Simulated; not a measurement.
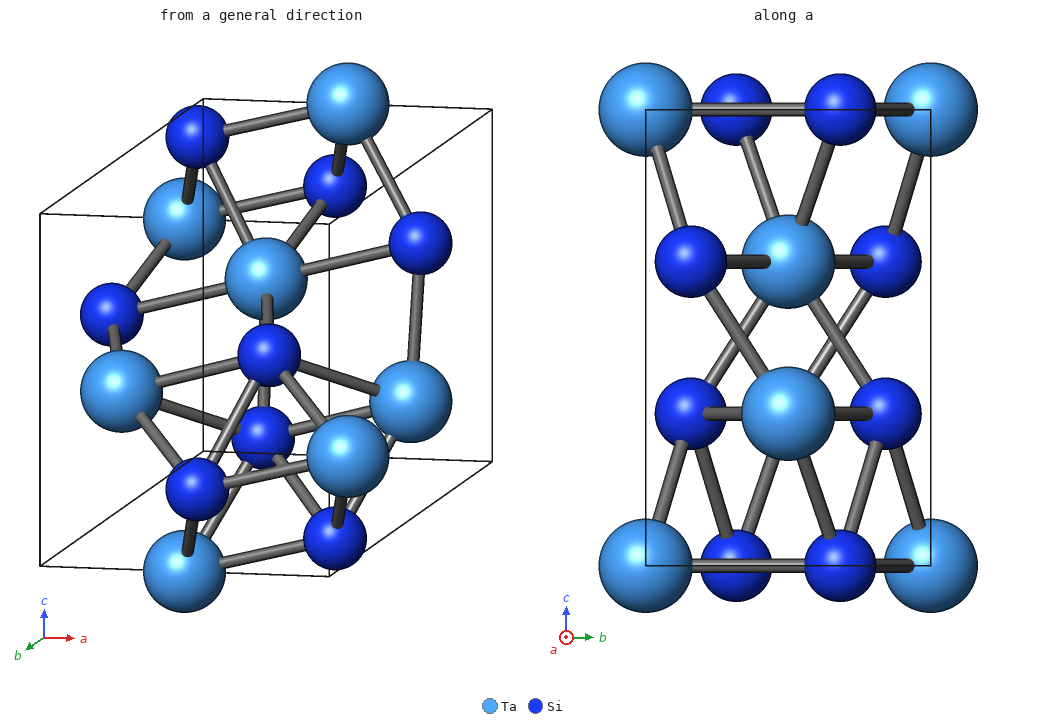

The figure gives a ball-and-stick picture of the atoms, viewed from a general direction and along the a axis. One conventional unit cell is framed, with atoms on its boundary repeated.

Sticks join Si–Si up to 2.58 Å, Si–Ta up to 3.19 Å (cut-off distances).

Question: Read off the composition.

Answer: TaSi₂. The cell holds 3 Ta, 6 Si, counting shared atoms by their share.

Question: Give the crystal system and centring.

Answer: Primitive hexagonal.

Question: Determine the space group.

Answer: P6_422 (No. 181), with Ta on 3c and Si on 6i.

It goes back to a structure as deposited in the Crystallography Open Database. It was relaxed at fixed volume with DFT r2SCAN, scalar-relativistic, plane waves, PAW.

At this level of theory the run's own cell isn't at rest (compressed, at 22 GPa), so its distances can differ from those at equilibrium, the more so the softer the solid.

Run time: the r2SCAN fixed-volume relaxation behind this (9 atoms in its input) took 39 s on 2 threads of AMD EPYC 9R45 (Zen 5), with a peak memory of 0.89 GiB. The host was shared with other jobs. The program was a development build.
